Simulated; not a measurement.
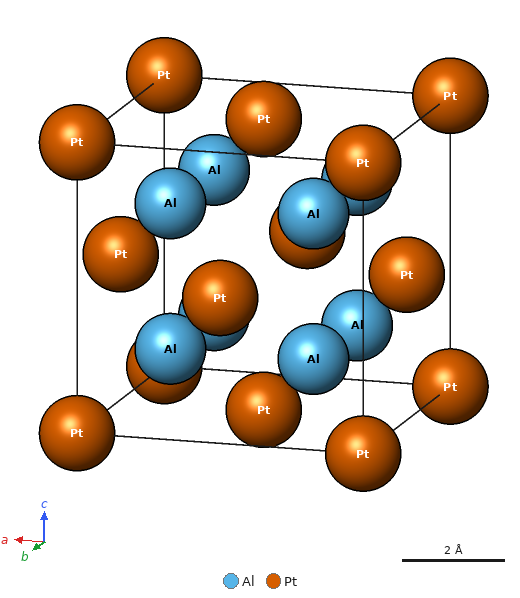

The starting point is a symmetric starting cell of Al2Pt. The picture is a spheres-only view of the conventional cell (4 times the calculation's cell), seen from a free direction. Lengths and directions refer to the drawn axes.

Theory: DFT PBE, scalar-relativistic, plane waves, PAW. Settings: plane-wave cutoff 420 eV; k-point mesh 12 × 12 × 12; occupations gaussian; smearing width 0.1 eV; no spin polarisation.

The variant: All lengths are scaled by +2.0 % (volume +6.2 %), the atoms keeping their fractional coordinates. No relaxation follows. The starting cell wasn't computed here and needn't be at equilibrium, so pressure and forces aren't due to the change alone.

Input file:
```yaml
crystal:
  lattice:
    - [0.0, 3.0144546, 3.0144546]
    - [3.0144546, 0.0, 3.0144546]
    - [3.0144546, 3.0144546, 0.0]
  atoms:
    - { symbol: Al, position: [0.25, 0.25, 0.25] }
    - { symbol: Al, position: [0.75, 0.75, 0.75] }
    - { symbol: Pt, position: [0.0, 0.0, 0.0] }
basis:
  ecutwfc: 420
kpoints:
  mp_grid: { grid: [12, 12, 12] }
hamiltonian:
  xc: pbe
scf:
  occupations: { method: gaussian, width: 0.1 }
output:
  forces: true
  stress: true
  eigenvalues: true
  populations: true
```

Run as
```bash
dft run input.yaml --threads 1 --pin off --max-ram 1331MiB --backend cpu --events-out ev --progress --plain --runs-dir out
```

### What does the calculation give for the changed structure?

The pressure is −4.9 GPa (not all of it need come from the change, since the unchanged cell can be under pressure at this level too). All forces vanish by symmetry. Some distances before and after: Al–Pt 2.559 → 2.611 Å. The space group stays Fm-3m (No. 225).

The changed structure in the same view:

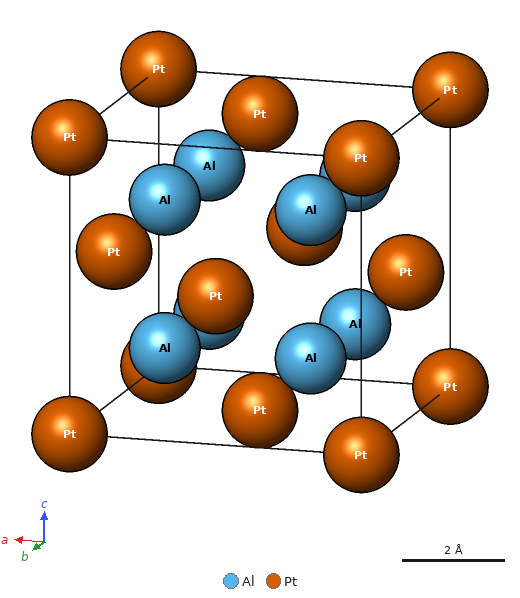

Timing: the PBE single point behind this (3 atoms in its input) took 7.9 s of wall time on one thread (processor not recorded). The program was a development build.
